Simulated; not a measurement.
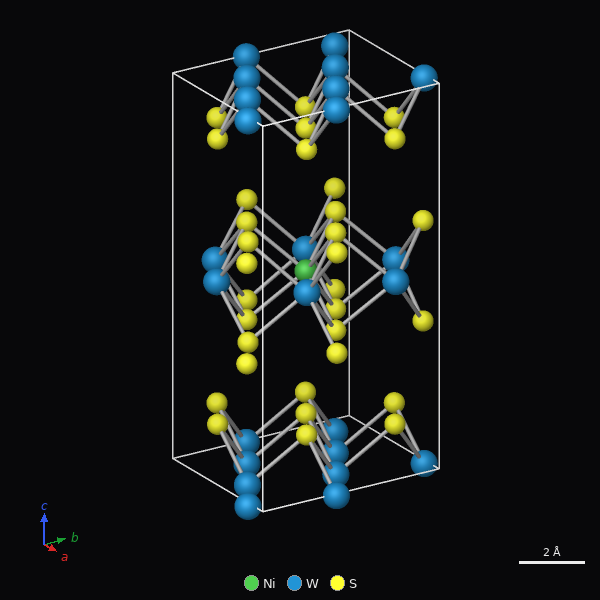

Crystal structure, ball-and-stick style, seen slightly off an axis. Atoms at the boundary of the supercell (the box) are drawn once for each face, edge or corner they touch. The host is WS₂, in a cell of 42 sites, and the cell carries a charge of -1.

**Describe the defect.**

Nickel on a tungsten site (a substitutional impurity). It is bonded to six S in a trigonal prismatic arrangement at about 2.4 Å. Some metal-metal contacts may not be counted.

Calculation details: DFT PBE+D3(BJ), scalar-relativistic, plane waves, PAW; wavefunction cutoff 420 eV, k-points on a 2×2×2 grid, Gaussian smearing of 0.01 eV, collinear spins.

**Is the defect magnetic?**

Yes, a net moment of 3.0 μB per cell in this solution.

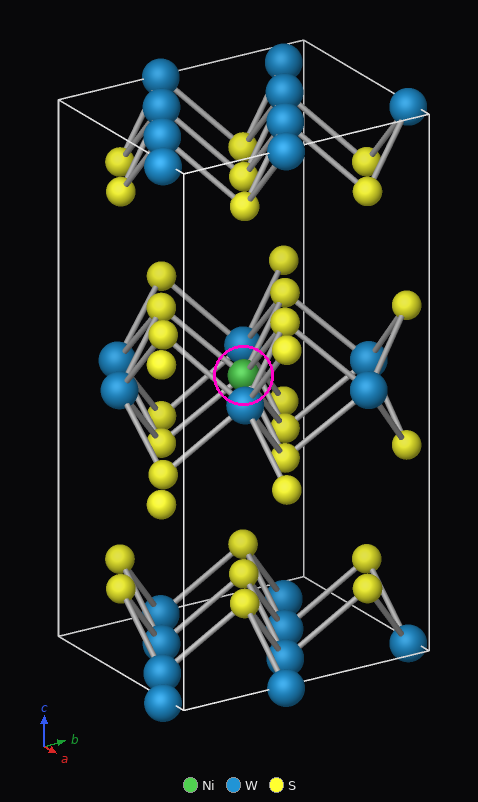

The same cell with a ring at the defect's site.

The atoms were relaxed in the host's cell with the program, DFT PBE+D3(BJ), scalar-relativistic, plane waves, PAW.

Time and hardware: a run of the PBE+D3(BJ) relaxation behind this (42 atoms in its input) took 1.7 min of wall time on 4 threads of Arm Neoverse V1, with a peak memory of 3.5 GiB. The machine was shared with other jobs. The program was a development build.
